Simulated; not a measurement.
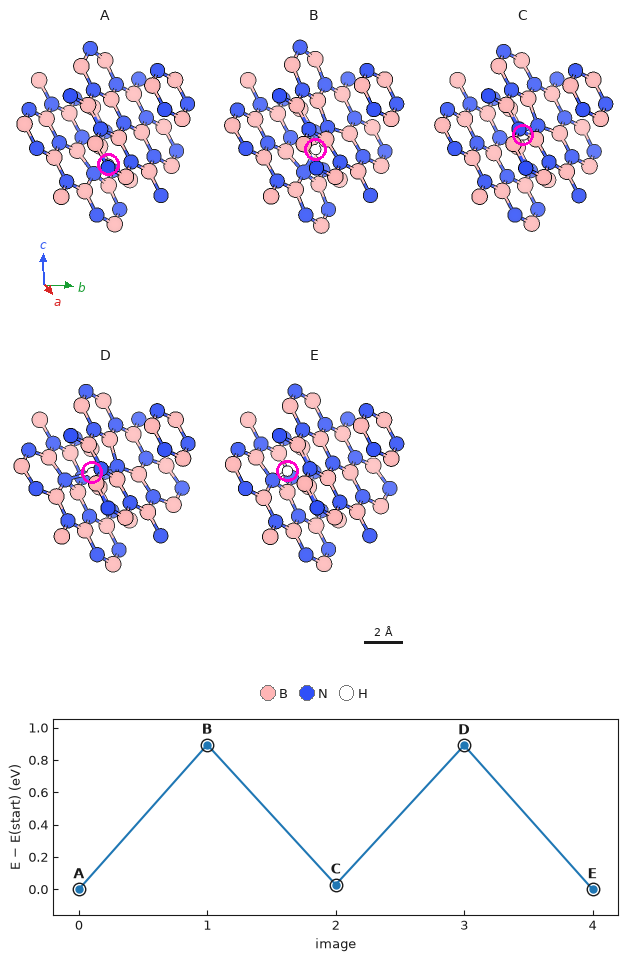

A search for the minimum-energy path of a defect cell of composition B₁₆HN₁₆ (cell charge +1) (33 atoms in the cell) by the nudged elastic band. Images are numbered from 0 (start) to 4 (end). Frames A to E are images 0, 1, 2, 3, 4. The picture is a ball-and-stick view of the atoms within 4.9 Å of the middle of the path, seen slightly off an axis. The moving atom is ringed, with any periodic copies. Bonds to atoms that aren't drawn are left out.

The calculation used DFT PBE+D3(BJ), scalar-relativistic, plane waves, PAW. Settings: plane-wave cutoff 420 eV; k-point mesh 2 × 2 × 2; Gaussian smearing 0.02 eV; 3 movable images; climbing image.

Describe the mechanism and the energy profile.

The barrier is about 0.89 eV in both directions, with image 1 at the top; the ends have the same energy. The profile has 2 maxima (images 1, 3) with a dip at image 2 (+0.03 eV), so the process runs in steps. The path has more than one stage, and so few images may leave a stage unresolved. The H atom travels furthest, 2.51 Å from end to end, along [0 −1 1], on a path that bends up to 0.95 Å away from the straight line. At the highest image its nearest neighbour (N) is 1.43 Å away, against 1.05 Å at the start, and the surrounding atoms stand up to 0.39 Å off the mean of their end positions. Breaking: H–N (1.05 → 2.85 Å). Forming: H–N (2.85 → 1.05 Å). The band converged in 13 iterations. The largest component of the band force went from 1.7 to 0.048 eV/Å. The climbing image converged on the top of the path. Its curvatures weren't checked.

Limits of the set-up: the periodic images lie only 6.7 Å apart, so the values are limited by the cell's size; the cell is charged, on a uniform background, and energies carry no finite-size correction.

Cost: 86 s on 4 threads of Intel(R) Xeon(R) 6975P-C (Granite Rapids) (shared host), peak memory 1.2 GiB.
